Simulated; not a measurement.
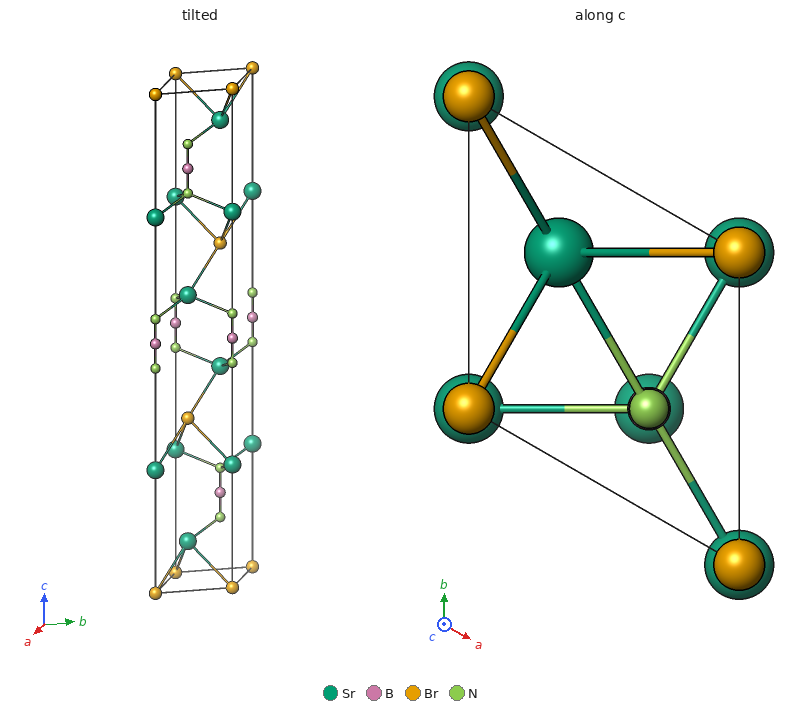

The image is a ball-and-stick drawing of a crystal, viewed slightly off an axis and along the c axis. The edges of the conventional unit cell are marked.

Formula?

Answer. Sr2BBrN2. The cell holds 6 Sr, 3 B, 3 Br, 6 N, counting shared atoms by their share.

State the lattice type.

Answer. Rhombohedral (trigonal R) lattice; the crystal system is trigonal.

What is the Hermann-Mauguin symbol of the space group?

Answer. R-3m (No. 166), with Sr on 6c, B on 3b, Br on 3a and N on 6c.

What is the coordination of B?

Answer. Two N in a linear arrangement.

What does the coordination shell of N look like?

Answer. Each N has three Sr and one B in a distorted tetrahedral arrangement.

Does the bonding give isolated units, chains, sheets or a framework?

Answer. With all bonds counted the structure is a three-dimensional framework. Leaving out the bonds to Sr, what remains is separate BN2 groups.

Origin of the cell: a structure listed in the Materials Project. It was relaxed at fixed volume with DFT r2SCAN, scalar-relativistic, plane waves, PAW.

Time and hardware: the r2SCAN fixed-volume relaxation behind this (6 atoms in its input) took 2.9 min of wall time on one thread of AMD EPYC (Zen 3), with a peak memory of 0.8 GiB. Command: `dft run input.yaml --threads 1 --pin off --max-ram 2560MiB --backend cpu --events-out ev --progress --plain --runs-dir out`. The host was shared, and the program was a development build.
